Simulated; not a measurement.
**Cu: 5 runs along one coordinate**

System: Cu (I4/mmm, 1 atom in the cell).
Method: DFT r2SCAN, scalar-relativistic, plane waves, PAW, no spin polarisation.

The 5 runs differ only in the geometry, by a strain of the cell at fixed fractional positions. Against run 3, the strain is εxx = η and εyy = η. The structure derives from a Materials Project entry.

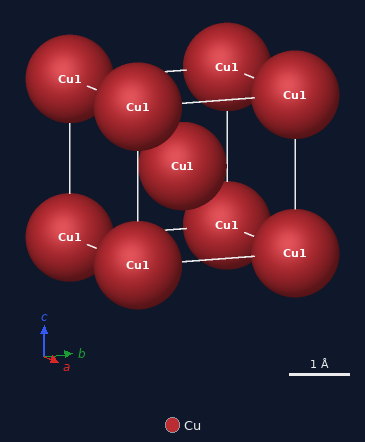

Figure 1. The structure of run 3 (spheres-only view of the cell 2 times as large as that of the calculation, set on its symmetry axes, seen slightly off an axis; atoms are numbered from 1 in the order of the input).

**Input of run 3**
```yaml
crystal:
  lattice:
    - [-1.44279332, 1.44279332, 1.3554402282]
    - [1.44279332, -1.44279332, 1.3554402282]
    - [1.44279332, 1.44279332, -1.3554402282]
  atoms:
    - { symbol: Cu, position: [0.0, 0.0, 0.0] }
basis:
  ecutwfc: 300.0
kpoints:
  mp_grid: { grid: [24, 24, 24] }
hamiltonian:
  xc: r2scan
scf:
  occupations: { method: gaussian, width: 0.15 }
output:
  forces: true
  stress: true
  eigenvalues: true
```

Command:
```bash
dft run input.yaml --threads 1 --pin off --max-ram 2560MiB --backend cpu --events-out ev --progress --plain --runs-dir out
```

Lattice vectors (Å) and fractional positions of run 3:
```
  -1.442793    1.442793    1.355440
   1.442793   -1.442793    1.355440
   1.442793    1.442793   -1.355440
Cu  0.000000  0.000000  0.000000
```

Run 4 differs from it as follows:
```diff
-    - [-1.44279332, 1.44279332, 1.3554402282]
-    - [1.44279332, -1.44279332, 1.3554402282]
-    - [1.44279332, 1.44279332, -1.3554402282]
+    - [-1.4644352198, 1.4644352198, 1.3554402282]
+    - [1.4644352198, -1.4644352198, 1.3554402282]
+    - [1.4644352198, 1.4644352198, -1.3554402282]
```

**Results, with one run withheld**

| run | strain parameter η (%) | free energy per atom, from the lowest run given (meV) | pressure (GPa) |
| --- | --- | --- | --- |
| 1 | −3.0000 | 38.31 | 15.21 |
| 2 | −1.5000 | 13.57 | 9.25 |
| 3 | 0.0000 | 0.00 | 4.22 |
| 4 | 1.5000 | ? | ? |
| 5 | 3.0000 | 0.83 | −4.27 |

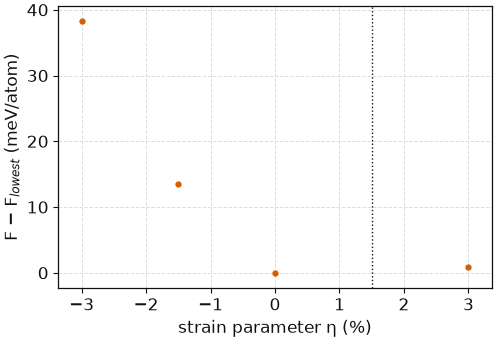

Figure 2. Free energy per atom of the runs given; the dotted line marks run 4.

Estimate the energy of run 4 from the others.

A quadratic polynomial in the coordinate, fitted to the 4 runs given, misses them by at most 0.40 meV per atom. With x = η + 0.3750, it reads F = 2.3374 − 7.8649 x + 2.2024 x² (meV per atom). At run 4 it gives −4.67 meV per atom, and the run itself gives −4.52. The fit has its minimum at η = 1.4105 %.

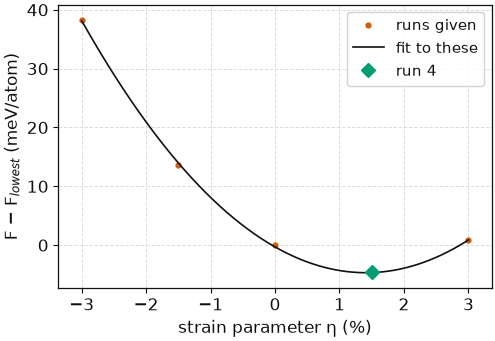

Figure 3. The fit and the withheld run.

**Output, shortened to warnings, some set-up lines, iterations and results (run 4)**
```
Warning: basis.ecutwfc = 300 eV is below the records' recommended 500 eV, and the density's cutoff is lower with it unless basis.ecutrho_ratio is high enough to keep the records' density cutoff: compare with a run at a higher cutoff
Basis set: ecut = 300 eV, 139 PW (Γ), exchange–correlation on 60×60×60 points (64 copies of the dense FFT grid, shifted against one another)
Symmetry: 16 space group operations
k-points: 1063 of 13824
Initial density: superposition of atomic densities (neutral atoms: chi_scale 0, normalization atom), corrected by the library's trained network
[...]
SCF iter   1: F=—  HF=-6630.955712 eV  |F-HF|=—  |Δ(HF+E_count)|=         —  Δρ=3.57e-2  dr2=8.62e-2  dr2_τ=9.81e-4  ethr=1.77e-3  ⟨swp⟩=4.5  Hψ=68313  notcnv=0
SCF iter   2: F=—  HF=-6630.952899 eV  |F-HF|=—  |Δ(HF+E_count)|=   2.81e-3  Δρ=9.03e-3  dr2=4.65e-3  dr2_τ=3.58e-4  ethr=4.54e-4  ⟨swp⟩=2.0  Hψ=27421  notcnv=0  defer=413
SCF iter   3: F=—  HF=-6630.955963 eV  |F-HF|=—  |Δ(HF+E_count)|=   3.06e-3  Δρ=2.74e-2  dr2=4.75e-2  dr2_τ=2.27e-4  ethr=2.45e-5  ⟨swp⟩=2.0  Hψ=28121  notcnv=0  defer=413
SCF iter   4: F=—  HF=-6630.947120 eV  |F-HF|=—  |Δ(HF+E_count)|=   8.84e-3  Δρ=1.33e-3  dr2=8.63e-5  dr2_τ=1.18e-6  ethr=2.45e-5  ⟨swp⟩=2.2  Hψ=26670  notcnv=0  defer=414
SCF iter   5: F=—  HF=-6630.947141 eV  |F-HF|=—  |Δ(HF+E_count)|=   2.13e-5  Δρ=1.44e-4  dr2=1.86e-6  dr2_τ=3.15e-8  ethr=4.54e-7  ⟨swp⟩=2.5  Hψ=22687  notcnv=0  defer=414
SCF iter   6: F=-6630.947143 eV  HF=-6630.947143 eV  |F-HF|=3.28e-8  |Δ(HF+E_count)|=   1.46e-6  Δρ=2.87e-5  dr2=6.10e-8  dr2_τ=2.37e-10  ethr=5.26e-10  ⟨swp⟩=4.5  Hψ=62911  …
SCF 1 converged in 6 iterations: F = -6630.947143 eV  dr2 = 6.10e-8
SCF converged after 6 iterations
Free energy (F): -6630.947143 eV
Harris-Foulkes:  -6630.947143 eV  (|F-HF|=3.28e-8)
Internal energy: -6630.942896 eV  (E = F + TS)
E sigma→0 (E₀):  -6630.945019 eV
Entropy (-TS):   -0.004247 eV (-4.247 meV/atom)
Fermi energy:    16.833962 eV
--- Per-component energies (eV) ---
  E_band       = -383.314665
  E_kinetic    = 299.945271
  E_local      = -4040.834486  (includes V_loc(G=0)·N_el)
  E_nonlocal   = 406.181922
  E_hartree    = 1788.702402
  E_xc         = -83.454907
  E_vxc        = -124.117417  (∫ρ·V_xc dr)
  E_paw        = -1687.829468  (= ΣΔE_a)
  E_vpaw       = -510.814843  (= ΣTr[D̂ρ^β])
  E_aug_tail   = -0.005406  (compensation charges beyond the density's cutoff)
  E_vtau       = 8.904558  (kinetic-family band-sum trace: ∫τ·v_τ [+ j·A + Jᵃ·Aᵃ] dr)
  E_ewald      = -3313.347116
  E_core_change = -0.301108  (= ΣΔE_core)
  E_smearing   = -0.004247  (= −TS)
  E_closure    = 0.000000  (closes the sum)
  Σ components = -6630.947143   (vs F -6630.947143, Δ=0.00e0)
--- Forces (eV/Å), atoms counted from 1 ---
  atom   1  Cu    -0.00000000     0.00000000    -0.00000000
  max |Σ_I F_I| component: 2.22e-31 eV/Å
--- Stress (GPa, compression-positive) ---
       -0.422469      -0.000000      -0.000000
       -0.000000      -0.422469      -0.000000
       -0.000000       0.000000      -0.117611
  P = ⅓ Tr σ = -0.3208 GPa (-3.208 kbar)
```

Warnings of the run: the cutoff is below the recommended one.

Cost: 5 timed runs behind this (r2SCAN single point) needed 26 to 32 s of wall time each (median 27 s), on one thread of Intel Xeon at 2.5 GHz (Skylake/Cascade Lake). The hosts were shared with other jobs. The program was a development build.
